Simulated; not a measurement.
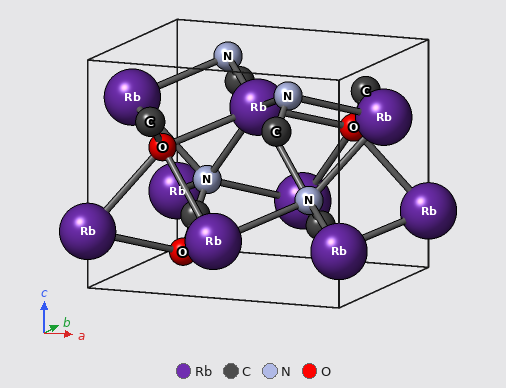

View slightly off an axis, drawn as a ball-and-stick model. The outline marks the conventional unit cell.

Cell dimensions are a = 7.53 Å, b = 6.39 Å, c = 6.41 Å, α = 90.00°, β = 90.00°, γ = 90.00°.

Bonds shown: C–N up to 1.71 Å, C–O up to 1.65 Å, N–Rb up to 3.78 Å, O–Rb up to 3.72 Å (cut-off distances).

The composition is RbCNO.

Q: To which lattice type does it belong?

A: Body-centred orthorhombic.

Q: What is the Hermann-Mauguin symbol of the space group?

A: Ima2 (No. 46), with Rb on 4a, C on 4b, N on 4b and O on 4b.

Q: Describe the environment of the C atoms.

A: Each C has one N and one O in a linear arrangement (about 1.2 Å to N, 1.2 Å to O).

Q: How many neighbours does O have, and of what kind?

A: Four Rb and one C (about 3.1 Å to Rb, 1.2 Å to C).

Q: Does the bonding give isolated units, chains, sheets or a framework?

A: With all bonds counted the structure is a three-dimensional framework. Leaving out the bonds to Rb, what remains is separate CNO groups.

The structure was taken from a structure listed in the Materials Project. Earlier steps of the study may have refined or changed the cell and positions. It was the input of a calculation with the program.

The PBE single point behind this (16 atoms in its input) needed 2.5 s on 4 threads (processor not recorded). The command was `dft run input.yaml --threads 4 --pin off --max-ram 5120MiB --backend cpu --events-out ev --progress --plain --runs-dir out`. The program was a development build.
